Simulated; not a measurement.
## Geometry relaxation of MoS2 (part 2 of 3)

Continued. System: MoS2 (slab, 9 atoms in the cell). Method: DFT PBEsol, scalar-relativistic, plane waves, PAW, no spin polarisation; cutoff 420 eV, 9×4×1 k-mesh, Gaussian smearing of 0.05 eV. The structure derives from an entry of the Crystallography Open Database. The input holds or restrains some coordinates. It belongs to a series of runs on one base structure; here: clean slab, lower half held.

Geometry of the input (Å; fractional positions):
```
3.1431  0.0000  0.0000
-1.5716  6.3485  0.0000
0.0000  0.0000  23.5089
S  0.1419  0.2838  0.3616
S  0.8990  0.7980  0.3805
Mo 0.5306  0.0613  0.4092
S  0.6725  0.3451  0.4762
S  0.4296  0.8593  0.4951
Mo 0.0613  0.1226  0.5238
S  0.2032  0.4064  0.5908
S  0.9603  0.9205  0.6097
Mo 0.5919  0.1838  0.6384
```

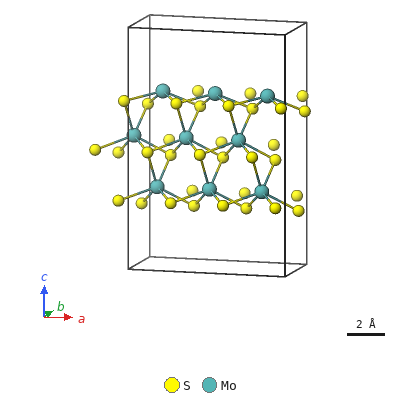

Figure 1. The geometry at step 2 of the log (ball-and-stick view of the 3 × 1 repeat of the cell, with the vacuum cut short, seen slightly off an axis; bonded neighbours outside the cell are drawn too).

Log, continued:
```
SCF iter   1: F=—  HF=-20005.665869 eV  |F-HF|=—  |Δ(HF+E_count)|=         —  Δρ=4.19e-3  dr2=3.97e-1  ethr=4.30e-4  p=0.245 e·Å  D=9.45e-2 V/Å  ΔV_dip=-2.22 eV  dr2_dipole=1.30e-1  V_vac-E_F(+/−)=4.05/6.27 eV  ⟨swp⟩=1.0  Hψ=2933  notcnv=0  defer=44
efield: sawtooth ramp at fractional position 0.9800 (handed on by an earlier solve), width 0.0400; the density the first Hamiltonian is built on has a dipole p = 0.245 e·Å; the dipole correction subtracts the counter field D = 9.45e-2 V/Å, which shifts the + side's vacuum level by -2.22 eV against the − side's; the planar-averaged density in the ramp window peaks in size at 5.1e-7 e/Å³
eigensolver tolerance schedule calibrated: the retry pair's looser diagonalisation under-reported the residual by θ = 0.15 (0.18/decade); ethr = c·dr2/N_el runs at the constant in force after the calibration composes with the one it found (an armed cap, an earlier calibration), c = 3.1e-2
preconditioner: auto → LDOS  [metal: Δε(μ)=0.018 eV  Ē_g=7.052 eV  σ=0.050 eV  W_gap=0.20  n_scr=46 (ndim 8)  ℏωp=12.6 eV  f_vac=0.593  D(μ)=10.83/eV (n_scr^D=46)  β→1.0]
SCF iter   2: F=—  HF=-20005.653306 eV  |F-HF|=—  |Δ(HF+E_count)|=   1.26e-2  Δρ=1.64e-3  dr2=2.14e-2  ethr=1.57e-4  p=0.241 e·Å  D=9.31e-2 V/Å  ΔV_dip=-2.19 eV  dr2_dipole=3.12e-3  V_vac-E_F(+/−)=4.05/6.24 eV  ⟨swp⟩=2.1  Hψ=1391  notcnv=0  defer=44
SCF iter   3: F=—  HF=-20005.654551 eV  |F-HF|=—  |Δ(HF+E_count)|=   1.25e-3  Δρ=1.53e-3  dr2=3.27e-2  ethr=8.50e-6  p=0.242 e·Å  D=9.33e-2 V/Å  ΔV_dip=-2.19 eV  dr2_dipole=4.98e-3  V_vac-E_F(+/−)=4.06/6.25 eV  ⟨swp⟩=3.0  Hψ=1922  notcnv=0  defer=44
SCF iter   4: F=—  HF=-20005.651776 eV  |F-HF|=—  |Δ(HF+E_count)|=   2.78e-3  Δρ=5.30e-4  dr2=4.32e-3  ethr=8.50e-6  p=0.241 e·Å  D=9.30e-2 V/Å  ΔV_dip=-2.19 eV  dr2_dipole=2.09e-4  V_vac-E_F(+/−)=4.05/6.24 eV  ⟨swp⟩=2.1  Hψ=1569  notcnv=0  defer=44
SCF iter   5: F=—  HF=-20005.651708 eV  |F-HF|=—  |Δ(HF+E_count)|=   6.76e-5  Δρ=3.48e-4  dr2=1.38e-3  ethr=1.71e-6  p=0.242 e·Å  D=9.34e-2 V/Å  ΔV_dip=-2.20 eV  dr2_dipole=5.12e-5  V_vac-E_F(+/−)=4.05/6.24 eV  ⟨swp⟩=2.4  Hψ=1428  notcnv=0  defer=44
SCF iter   6: F=—  HF=-20005.651631 eV  |F-HF|=—  |Δ(HF+E_count)|=   7.66e-5  Δρ=1.29e-4  dr2=2.35e-4  ethr=5.48e-7  p=0.242 e·Å  D=9.35e-2 V/Å  ΔV_dip=-2.20 eV  dr2_dipole=1.29e-6  V_vac-E_F(+/−)=4.04/6.24 eV  ⟨swp⟩=2.1  Hψ=1245  notcnv=0  defer=44
SCF iter   7: F=—  HF=-20005.651622 eV  |F-HF|=—  |Δ(HF+E_count)|=   9.37e-6  Δρ=4.39e-5  dr2=2.70e-5  ethr=9.31e-8  p=0.243 e·Å  D=9.37e-2 V/Å  ΔV_dip=-2.20 eV  dr2_dipole=2.24e-7  V_vac-E_F(+/−)=4.04/6.24 eV  ⟨swp⟩=2.0  Hψ=1233  notcnv=0  defer=44
SCF iter   8: F=-20005.651623 eV  HF=-20005.651623 eV  |F-HF|=6.79e-8  |Δ(HF+E_count)|=   6.49e-7  Δρ=1.61e-5  dr2=2.11e-6  ethr=6.75e-9  p=0.243 e·Å  D=9.38e-2 V/Å  ΔV_dip=-2.21 eV  dr2_dipole=1.28e-9  V_vac-E_F(+/−)=4.03/6.24 eV  ⟨swp⟩=20.2  Hψ=9250  notcnv=0
SCF 3 converged in 8 iterations: F = -20005.651623 eV  dr2 = 2.11e-6
relax step   3: F+E_penalty+E_count = -20005.65162265 eV  Δ(F+E_penalty+E_count) = -1.941e-2 eV  max|allowed force component| = 1.913e-1 eV/Å  Δτ_max = 0.0833 Å  (8 SCF iters, dr2 threshold 1.70e-5 eV, accepted)
SCF iter   1: F=—  HF=-20005.652943 eV  |F-HF|=—  |Δ(HF+E_count)|=         —  Δρ=5.85e-4  dr2=3.65e-3  ethr=2.17e-4  p=0.243 e·Å  D=9.38e-2 V/Å  ΔV_dip=-2.21 eV  dr2_dipole=5.76e-4  V_vac-E_F(+/−)=4.03/6.24 eV  ⟨swp⟩=2.0  Hψ=1485  notcnv=0  defer=43
efield: sawtooth ramp at fractional position 0.9800 (handed on by an earlier solve), width 0.0400; the density the first Hamiltonian is built on has a dipole p = 0.243 e·Å; the dipole correction subtracts the counter field D = 9.38e-2 V/Å, which shifts the + side's vacuum level by -2.21 eV against the − side's; the planar-averaged density in the ramp window peaks in size at 4.8e-7 e/Å³
preconditioner: auto → LDOS  [metal: Δε(μ)=0.033 eV  Ē_g=7.064 eV  σ=0.050 eV  W_gap=0.36  n_scr=46 (ndim 8)  ℏωp=12.6 eV  f_vac=0.594  D(μ)=10.33/eV (n_scr^D=42)  β→1.0]
SCF iter   2: F=—  HF=-20005.653011 eV  |F-HF|=—  |Δ(HF+E_count)|=   6.82e-5  Δρ=3.59e-4  dr2=1.08e-3  ethr=4.68e-6  p=0.243 e·Å  D=9.38e-2 V/Å  ΔV_dip=-2.20 eV  dr2_dipole=2.15e-6  V_vac-E_F(+/−)=4.04/6.24 eV  ⟨swp⟩=2.1  Hψ=1475  notcnv=0  defer=44
SCF iter   3: F=—  HF=-20005.652965 eV  |F-HF|=—  |Δ(HF+E_count)|=   4.65e-5  Δρ=2.84e-4  dr2=1.11e-3  ethr=1.39e-6  p=0.243 e·Å  D=9.39e-2 V/Å  ΔV_dip=-2.21 eV  dr2_dipole=8.94e-6  V_vac-E_F(+/−)=4.03/6.24 eV  ⟨swp⟩=2.0  Hψ=1403  notcnv=0  defer=44
SCF iter   4: F=—  HF=-20005.652880 eV  |F-HF|=—  |Δ(HF+E_count)|=   8.44e-5  Δρ=1.16e-4  dr2=2.09e-4  ethr=1.39e-6  p=0.243 e·Å  D=9.38e-2 V/Å  ΔV_dip=-2.21 eV  dr2_dipole=1.56e-5  V_vac-E_F(+/−)=4.04/6.24 eV  ⟨swp⟩=2.0  Hψ=990  notcnv=0  defer=44
SCF iter   5: F=—  HF=-20005.652866 eV  |F-HF|=—  |Δ(HF+E_count)|=   1.45e-5  Δρ=4.82e-5  dr2=4.57e-5  ethr=2.68e-7  p=0.243 e·Å  D=9.38e-2 V/Å  ΔV_dip=-2.21 eV  dr2_dipole=3.45e-6  V_vac-E_F(+/−)=4.04/6.24 eV  ⟨swp⟩=2.0  Hψ=953  notcnv=0  defer=44
SCF iter   6: F=—  HF=-20005.652866 eV  |F-HF|=—  |Δ(HF+E_count)|=   2.01e-7  Δρ=1.89e-5  dr2=7.88e-6  ethr=5.86e-8  p=0.243 e·Å  D=9.38e-2 V/Å  ΔV_dip=-2.21 eV  dr2_dipole=1.52e-6  V_vac-E_F(+/−)=4.04/6.24 eV  ⟨swp⟩=1.9  Hψ=1263  notcnv=0  defer=44
SCF iter   7: F=-20005.652865 eV  HF=-20005.652866 eV  |F-HF|=7.88e-7  |Δ(HF+E_count)|=   1.53e-7  Δρ=7.95e-6  dr2=9.71e-7  ethr=4.92e-9  p=0.243 e·Å  D=9.38e-2 V/Å  ΔV_dip=-2.20 eV  dr2_dipole=2.17e-7  V_vac-E_F(+/−)=4.04/6.24 eV  ⟨swp⟩=17.5  Hψ=8300  notcnv=0
SCF 4 converged in 7 iterations: F = -20005.652865 eV  dr2 = 9.71e-7
relax step   4: F+E_penalty+E_count = -20005.65286494 eV  Δ(F+E_penalty+E_count) = -1.242e-3 eV  max|allowed force component| = 2.476e-2 eV/Å  Δτ_max = 0.0136 Å  (7 SCF iters, dr2 threshold 3.84e-6 eV, accepted)
iter 1 solved again at ethr=1.27e-9 eV; its pass at ethr=3.10e-3 eV (dr2=9.90e-7 eV) is discarded
SCF iter   1: F=—  HF=-20005.652811 eV  |F-HF|=—  |Δ(HF+E_count)|=         —  Δρ=7.98e-6  dr2=9.89e-7  ethr=1.27e-9  p=0.243 e·Å  D=9.38e-2 V/Å  ΔV_dip=-2.20 eV  dr2_dipole=2.26e-7  V_vac-E_F(+/−)=4.04/6.24 eV  ⟨swp⟩=1.0  Hψ=2280  notcnv=0
efield: sawtooth ramp at fractional position 0.9800 (handed on by an earlier solve), width 0.0400; the density the first Hamiltonian is built on has a dipole p = 0.243 e·Å; the dipole correction subtracts the counter field D = 9.38e-2 V/Å, which shifts the + side's vacuum level by -2.20 eV against the − side's; the planar-averaged density in the ramp window peaks in size at 4.9e-7 e/Å³
preconditioner: auto → LDOS  [metal: Δε(μ)=0.036 eV  Ē_g=7.065 eV  σ=0.050 eV  W_gap=0.38  n_scr=46 (ndim 8)  ℏωp=12.6 eV  f_vac=0.594  D(μ)=10.26/eV (n_scr^D=42)  β→1.0]
SCF iter   2: F=—  HF=-20005.652866 eV  |F-HF|=—  |Δ(HF+E_count)|=   5.51e-5  Δρ=6.70e-6  dr2=6.15e-7  ethr=1.27e-9  p=0.243 e·Å  D=9.38e-2 V/Å  ΔV_dip=-2.21 eV  dr2_dipole=9.55e-9  V_vac-E_F(+/−)=4.04/6.24 eV  ⟨swp⟩=2.0  Hψ=1083  notcnv=0
SCF iter   3: F=—  HF=-20005.652866 eV  |F-HF|=—  |Δ(HF+E_count)|=   1.45e-8  Δρ=6.05e-6  dr2=4.86e-7  ethr=7.89e-10  p=0.243 e·Å  D=9.38e-2 V/Å  ΔV_dip=-2.20 eV  dr2_dipole=3.83e-8  V_vac-E_F(+/−)=4.04/6.24 eV  ⟨swp⟩=2.0  Hψ=1222  notcnv=0
SCF iter   4: F=-20005.652866 eV  HF=-20005.652866 eV  |F-HF|=2.47e-8  |Δ(HF+E_count)|=   6.34e-9  Δρ=1.61e-6  dr2=4.84e-8  ethr=1.28e-10  p=0.243 e·Å  D=9.38e-2 V/Å  ΔV_dip=-2.20 eV  dr2_dipole=8.45e-9  V_vac-E_F(+/−)=4.04/6.24 eV  ⟨swp⟩=9.0  Hψ=7115  notcnv=0
SCF 5 converged in 4 iterations: F = -20005.652866 eV  dr2 = 4.84e-8
relax step   5: F+E_penalty+E_count = -20005.65286592 eV  Δ(F+E_penalty+E_count) = -9.767e-7 eV  max|allowed force component| = 2.455e-2 eV/Å  Δτ_max = 0.0000 Å  (4 SCF iters, accepted)
WARN: The input density's exchange-correlation potential varies sharply where the density is thin. Do not read a vacuum level from v_tot or v_xc, or from such a field of the output density. On a cell that repeats whose density bears no net charge and no dipole along the vacuum's axis use v_es (v_loc + v_h of the components); under efield.dipole_correction with no amplitude use v_es + v_field, which holds any external_charges[].barrier, or the levels of the report's work_function block, which leave it out; under a non-zero efield.amplitude the vacuum is tilted and has no level; on a cell that repeats and bears such a dipole with no correction it is tilted too, and efield.dipole_correction with no amplitude gives each side of its ramp a level where efield: is served; in a cell that repeats whose density bears a net charge (total_charge, or a fill off its count) it is curved and has none; of a slab under crystal.periodic whose density bears no net charge use v_es, which has a level on each side, short of where the two are joined; of another it falls or rises all the way out and has none; of a slab beside external_charges read slab_vacuum_level instead, which it has where they leave it neutral. The grid or the basis barely resolves most such structure, and the values can differ between equally converged runs; as a rule a tighter scf.convergence.dr2_threshold does not remove it. Where the density itself ripples (under the LDA too) a higher basis.ecutwfc lessens it. The files hold the spikes' plane waves up to the density's cutoff. Files: v_tot and the like, and their columns of v_z.tsv (output.write_potential); v_xc and the like, and their columns of v_comp_z.tsv (output.write_potential_components); where files of the output density stand in their place, no point of their own thin density is over the threshold below, and this is of outcome.potential() and, of a run that writes arrays (npy), the arrays of these names. Measured: with its Gaussian average of σ = 0.25 Å subtracted twice, the exchange-correlation potential is over 0.1 eV at 1 of the grid points where the equally averaged density (valence and model cores) is under 1e-3 e/Å³, and 0.100 eV at the most among them, at an averaged density of 3.8e-8 e/Å³. See output.write_potential in the manual, Limitations
SCF converged after 4 iterations
Free energy (F): -20005.652866 eV
Harris-Foulkes:  -20005.652866 eV  (|F-HF|=2.47e-8)
Internal energy: -20005.640041 eV  (E = F + TS)
E sigma→0 (E₀):  -20005.646454 eV
Entropy (-TS):   -0.012825 eV (-1.425 meV/atom)
Fermi energy:    0.246908 eV
Dipole field:    D = 0.093871 V/Å  (p = 0.243351 e·Å, saw-weighted, corrected)
Work function:   Φ+ = 4.0354 eV   Φ− = 6.2422 eV
Levels:          The Fermi level and band energies are counted from a zero that moves with the ramp; work functions are not
--- Per-component energies (eV) ---
  E_band       = -1266.096977
  E_kinetic    = 1960.513171
  E_local      = -53820.752158  (includes V_loc(G=0)·N_el)
  E_nonlocal   = 606.560568
  E_hartree    = 25829.093444
  E_xc         = -1120.435589
  E_vxc        = -1204.864940  (∫ρ·V_xc dr)
  E_paw        = -12936.077582  (= ΣΔE_a)
  E_vpaw       = -464.751676  (= ΣTr[D̂ρ^β])
  E_aug_tail   = 0.000102  (compensation charges beyond the density's cutoff)
  E_efield     = 0.011422  (sawtooth field / dipole correction)
  E_vefield    = -0.979845  (∫n·V_field dr)
  E_ewald      = 19474.446986
  E_core_change = 0.999594  (= ΣΔE_core)
  E_smearing   = -0.012825  (= −TS)
  E_closure    = 0.000000  (closes the sum)
  Σ components = -20005.652866   (vs F -20005.652866, Δ=0.00e0)
--- Forces (eV/Å), atoms counted from 1 ---
  atom   1  S     -0.00164789    -0.55527731     0.19957663
  atom   2  S     -0.00195678     0.53099422    -0.05710973
  atom   3  Mo     0.00383432    -0.01903221    -0.17292340
  atom   4  S     -0.00134937    -0.18759082     0.00248766
  atom   5  S      0.00135170     0.23114108     0.02583332
  atom   6  Mo    -0.00037144    -0.00443829    -0.01089886
  atom   7  S     -0.00060903    -0.01244810     0.02217636
  atom   8  S     -0.00003609     0.01897235     0.01529759
  atom   9  Mo     0.00078367    -0.00233548    -0.02454510
  max |Σ_I F_I| component: 1.06e-4 eV/Å
--- Band table (eV; the first three rows and the last of 19) ---
  k-point 0: bands = ["-61.0199", "-60.9469", "-60.8416", "-35.3230", "-35.1983", "-35.1338", "-35.0800", "-35.0640", "-34.9943", "-34.9842", "-34.9465", "-34.7260", "-14.2824", "-13.4191", "-12.9142", "-12.5415", "-12.1840", "-11.3028", "-6.2633", "-5.7203", "-5.0697", "-4.6338", "-4.5815", "-3.6726", "-3.4625", "-3.3331", "-2.6965", "-2.6500", "-2.5697", "-1.7485", "-1.6951", "-1.6439", "-1.5832", "-1.1317", "-0.7836", "-0.7350", "-0.5911", "-0.5319", "0.0762", "0.2170", "0.4906", "1.8161", "2.0530", "2.2370", "2.3182", "2.9192", "3.0145", "3.1376"]
  k-point 1: bands = ["-61.0199", "-60.9469", "-60.8416", "-35.3230", "-35.1984", "-35.1338", "-35.0800", "-35.0640", "-34.9943", "-34.9842", "-34.9465", "-34.7260", "-14.1941", "-13.3498", "-13.0572", "-12.6252", "-12.1253", "-11.4062", "-5.9754", "-5.5612", "-4.9601", "-4.6915", "-4.3791", "-3.6388", "-3.5319", "-3.4382", "-2.6487", "-2.6319", "-2.5781", "-2.3188", "-1.9656", "-1.7355", "-1.6784", "-1.2702", "-1.0050", "-0.5755", "-0.4797", "-0.2298", "0.0979", "0.1839", "0.4250", "1.7483", "2.2128", "2.2686", "2.4099", "2.7768", "2.9473", "3.1988"]
  k-point 2: bands = ["-61.0199", "-60.9469", "-60.8416", "-35.3230", "-35.1984", "-35.1338", "-35.0800", "-35.0641", "-34.9943", "-34.9842", "-34.9465", "-34.7260", "-14.0801", "-13.2773", "-13.2036", "-12.7343", "-12.0428", "-11.5297", "-5.6962", "-5.2762", "-4.8971", "-4.6363", "-4.1556", "-3.8853", "-3.5608", "-3.4128", "-2.9026", "-2.6086", "-2.6026", "-2.5914", "-2.1906", "-1.7225", "-1.7136", "-1.6393", "-0.9613", "-0.6190", "-0.3233", "-0.0163", "0.0054", "0.1483", "0.4217", "1.6874", "2.2257", "2.4723", "2.4928", "2.6032", "2.8905", "3.2336"]
  k-point 18: bands = ["-60.9930", "-60.9288", "-60.8212", "-35.3818", "-35.3607", "-35.1339", "-35.1298", "-35.1068", "-35.0444", "-35.0000", "-34.9805", "-34.9563", "-12.7630", "-12.6860", "-12.4457", "-12.2438", "-11.2143", "-11.0987", "-5.9554", "-5.7154", "-5.3242", "-4.8237", "-4.6449", "-4.5442", "-4.1693", "-3.9731", "-3.8120", "-3.3936", "-3.1892", "-2.7222", "-2.5505", "-2.2815", "-2.0980", "-1.8682", "-1.3978", "-1.0571", "-0.2423", "0.2707", "0.2815", "0.4828", "0.6936", "1.3916", "2.0801", "2.3745", "2.4805", "2.9369", "3.1588", "3.6649"]
--- Relaxed structure (5 steps of the walk, 5 accepted, 0 SCFs on fresh bases) ---
  F+E_penalty+E_count = -20005.65286592 eV   max|allowed force component| = 2.455e-2 eV/Å
  atoms:
    - { symbol: S, position: [0.14190931880000002, 0.28381863760000003, 0.3615649577000001] }
    - { symbol: S, position: [0.8989910965000001, 0.7979821930000001, 0.3805106088] }
    - { symbol: Mo, position: [0.5306428733499999, 0.061285746700000004, 0.40923878260000013] }
    - { symbol: S, position: [0.6725497372999999, 0.34509947460000007, 0.4761630875000001] }
    - { symbol: S, position: [0.429631515, 0.8592630300000001, 0.49510873860000004] }
    - { symbol: Mo, position: [0.0614512470800276, 0.12298212671187521, 0.5247892217350956] }
    - { symbol: S, position: [0.20595326387124152, 0.4121474160918219, 0.5927574301548205] }
    - { symbol: S, position: [0.9590953567400826, 0.9183466465827111, 0.612094841089025] }
    - { symbol: Mo, position: [0.59096498934558, 0.18211506830726565, 0.6334836074029422] }
```

Trajectory as extended XYZ (Å, eV, eV/Å), 5 frames, from step=1 to step=5:
```
9
Lattice="3.1431 0.0000 0.0000 -1.5716 6.3485 0.0000 0.0000 0.0000 23.5089" Properties=species:S:1:pos:R:3:forces:R:3 step=1 energy=-20005.52957
S     0.0000    1.8018    8.5000   -0.0030  -0.5464   0.2047
S     1.5716    5.0660    8.9454   -0.0007   0.5441  -0.0547
Mo    1.5716    0.3891    9.6208    0.0031  -0.0368  -0.1618
S     1.5716    2.1909   11.1941   -0.0001  -0.0624  -0.1390
S     0.0000    5.4550   11.6395    0.0023   0.0932  -0.1017
Mo    0.0000    0.7781   12.3148   -0.0024  -0.0607   0.1420
S     0.0000    2.5799   13.8882    0.0010  -0.2520   0.9419
S     1.5716    5.8440   14.3335    0.0009   0.5028   0.7809
Mo    1.5716    1.1671   15.0089   -0.0011  -0.1814  -1.6125
9
Lattice="3.1431 0.0000 0.0000 -1.5716 6.3485 0.0000 0.0000 0.0000 23.5089" Properties=species:S:1:pos:R:3:forces:R:3 step=2 energy=-20005.63222
S     0.0000    1.8018    8.5000   -0.0019  -0.5485   0.2033
S     1.5716    5.0660    8.9454   -0.0015   0.5184  -0.0455
Mo    1.5716    0.3891    9.6208    0.0046  -0.0201  -0.2434
S     1.5716    2.1909   11.1941   -0.0022  -0.2283  -0.0123
S     0.0000    5.4550   11.6395    0.0013   0.2414  -0.0040
Mo   -0.0001    0.7810   12.3479    0.0016  -0.0197  -0.4822
S     0.0002    2.6270   13.9034   -0.0023   0.1743  -0.0122
S     1.5717    5.8124   14.3629   -0.0006  -0.1566   0.0712
Mo    1.5717    1.1472   14.8159    0.0009   0.0386   0.5222
9
Lattice="3.1431 0.0000 0.0000 -1.5716 6.3485 0.0000 0.0000 0.0000 23.5089" Properties=species:S:1:pos:R:3:forces:R:3 step=3 energy=-20005.65162
S     0.0000    1.8018    8.5000   -0.0017  -0.5536   0.2073
S     1.5716    5.0660    8.9454   -0.0017   0.5294  -0.0470
Mo    1.5716    0.3891    9.6208    0.0039  -0.0144  -0.1574
S     1.5716    2.1909   11.1941   -0.0013  -0.2349   0.0889
S     0.0000    5.4550   11.6395    0.0015   0.2921   0.0934
Mo   -0.0001    0.7823   12.3507   -0.0006  -0.0210  -0.1913
S    -0.0003    2.6190   13.9453   -0.0012   0.0040   0.0048
S     1.5714    5.8299   14.4003   -0.0003   0.0041   0.0053
Mo    1.5713    1.1569   14.8987    0.0014  -0.0056  -0.0034
9
Lattice="3.1431 0.0000 0.0000 -1.5716 6.3485 0.0000 0.0000 0.0000 23.5089" Properties=species:S:1:pos:R:3:forces:R:3 step=4 energy=-20005.65287
S     0.0000    1.8018    8.5000   -0.0016  -0.5552   0.1996
S     1.5716    5.0660    8.9454   -0.0020   0.5309  -0.0571
Mo    1.5716    0.3891    9.6208    0.0038  -0.0190  -0.1731
S     1.5716    2.1909   11.1941   -0.0014  -0.1875   0.0025
S     0.0000    5.4550   11.6395    0.0014   0.2311   0.0258
Mo   -0.0001    0.7807   12.3372   -0.0004  -0.0044  -0.0108
S    -0.0004    2.6165   13.9351   -0.0006  -0.0123   0.0221
S     1.5713    5.8301   14.3897    0.0000   0.0188   0.0153
Mo    1.5713    1.1562   14.8925    0.0008  -0.0024  -0.0248
9
Lattice="3.1431 0.0000 0.0000 -1.5716 6.3485 0.0000 0.0000 0.0000 23.5089" Properties=species:S:1:pos:R:3:forces:R:3 step=5 energy=-20005.65287
S     0.0000    1.8018    8.5000   -0.0016  -0.5553   0.1996
S     1.5716    5.0660    8.9454   -0.0020   0.5310  -0.0571
Mo    1.5716    0.3891    9.6208    0.0038  -0.0190  -0.1729
S     1.5716    2.1909   11.1941   -0.0013  -0.1876   0.0025
S     0.0000    5.4550   11.6395    0.0014   0.2311   0.0258
Mo   -0.0001    0.7807   12.3372   -0.0004  -0.0044  -0.0109
S    -0.0004    2.6165   13.9351   -0.0006  -0.0124   0.0222
S     1.5713    5.8301   14.3897    0.0000   0.0190   0.0153
Mo    1.5713    1.1562   14.8925    0.0008  -0.0023  -0.0245
```

Summary:

| quantity | value |
| --- | --- |
| outcome | converged under the restraints of the input |
| electrons treated | 78 |
| free energy | −20005.6529 eV |
| work function, top face | 4.04 eV |
| work function, bottom face | 6.24 eV |
| Fermi energy | 0.247 eV |
| gap on the k-point mesh | none (metallic) |
| final volume | 469.10 Å³ |
| work function (upper face) | 4.04 eV |
| largest force (length of the vector) at the end, held atoms and coordinates included | 0.590 eV/Å |
| hardware | 2 threads of Intel Xeon (Sapphire Rapids), 192 GiB of memory available, shared host |
| wall time | 79 s (CPU time 2.6 min) |
| peak memory | 0.86 GiB |
